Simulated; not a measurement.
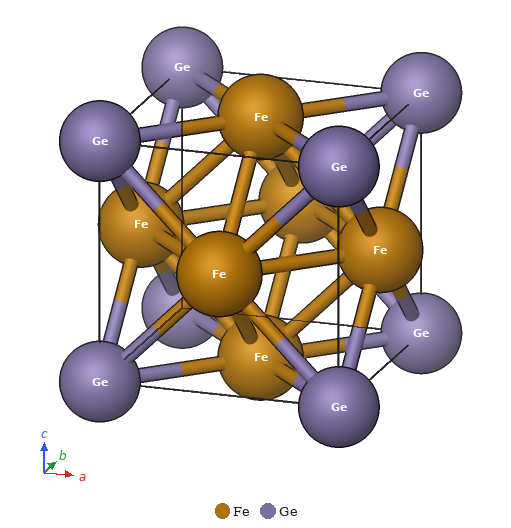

Drawn in the ball-and-stick manner and seen from a general direction. Atoms at the boundary of the conventional unit cell (the box) are drawn once for each face, edge or corner they touch. Cell: a = 3.281 Å, b = 3.281 Å, c = 3.281 Å, α = 90.00°, β = 90.00°, γ = 90.00°.

Notes on the structure:

- Its composition is Fe₃Ge.
- Space group: Pm-3m (No. 221). Lattice: primitive cubic.
- This arrangement goes by the name Cu₃Au (L1₂) type.
- In the cell are 3 Fe, 1 Ge, which makes 1 formula unit.
- Fe is linked to eight Fe and four Ge in a cuboctahedral arrangement (about 2.3 Å to Fe, 2.3 Å to Ge). The Ge atoms are each bonded to twelve Fe in a cuboctahedral arrangement at about 2.3 Å.
- The bonds build a three-dimensional framework.

The structure was taken from a structure listed in the Materials Project. The cell was then strained or its atoms displaced on purpose. It was run through an electronic-structure code as a DFT input.

At this level of theory the run's own cell isn't at rest (compressed, at 92 GPa), so its distances can differ from those at equilibrium, the more so the softer the solid.

Time and hardware: the run behind this (4 atoms in its input) took 4.1 s of wall time on 2 threads of Arm Neoverse V2, with a peak memory of 0.38 GiB. The command was `dft run input.yaml --threads 2 --pin off --max-ram 6144MiB --backend cpu --events-out ev --progress --plain --runs-dir out`. The host was shared, so the time is rough. The program was a development build.
